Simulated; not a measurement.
```xyz
6
Lattice="4.4990 0.0000 0.0000 0.0000 4.4990 0.0000 0.0000 0.0000 3.1775" Properties=species:S:1:pos:R:3 pbc="T T T"
Ir    0.0000    0.0000    0.0000
Ir    2.2495    2.2495    1.5887
O     1.3992    1.3992    0.0000
O     0.8503    3.6487    1.5887
O     3.0998    3.0998    0.0000
O     3.6487    0.8503    1.5887
```

Space group P4₂/mnm; changed on purpose from its base cell (zz strain of +1 %, PAW files); not relaxed (largest force 0.4 eV/Å); computed pressure about −6 GPa in this cell; computed without spin polarisation.

The calculation used DFT, PBEsol, PAW with the program's default frozen-core files, scalar-relativistic.

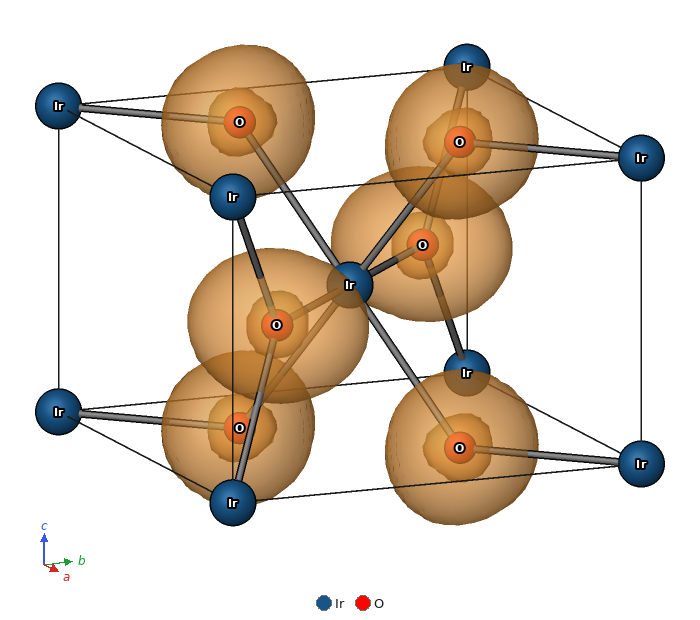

IrO2. Isosurface of the ELF at 0.65 (orange), seen slightly off an axis. Core shells and regions of very low density are left out. Sticks mark near contacts.

Core electrons are frozen (PAW), and the valence fields are smoothed inside the atomic spheres.

Question: Where are the electrons localised?

Answer: At this value the surface marks out four regions wrapped around O (the valence shell of each), counted in one cell of 6 atoms. Any copies at cell faces, edges or corners count once. Along the contacts the grid gives the following. Ir–O (1.98 Å): the ELF peaks at about 0.85 in the valence shell of O, 0.6 Å from its nucleus, and is about 0.20 at the midpoint (no localised pair shows between them).

Question: Metal or insulator at this level of theory?

Answer: It has no gap at the Fermi level in this calculation; for some compounds with open d or f shells that is a failure of the functional, or of the magnetic order tried, and not a property.

Cost: the run behind this (6 atoms in its input) took 6.4 s of wall time on 2 threads of Arm Neoverse V2, with a peak memory of 0.47 GiB. Launch command: `dft run input.yaml --threads 2 --pin off --max-ram 8192MiB --backend cpu --events-out ev --progress --plain --runs-dir out`. The host was shared with other jobs. The program was a development build.
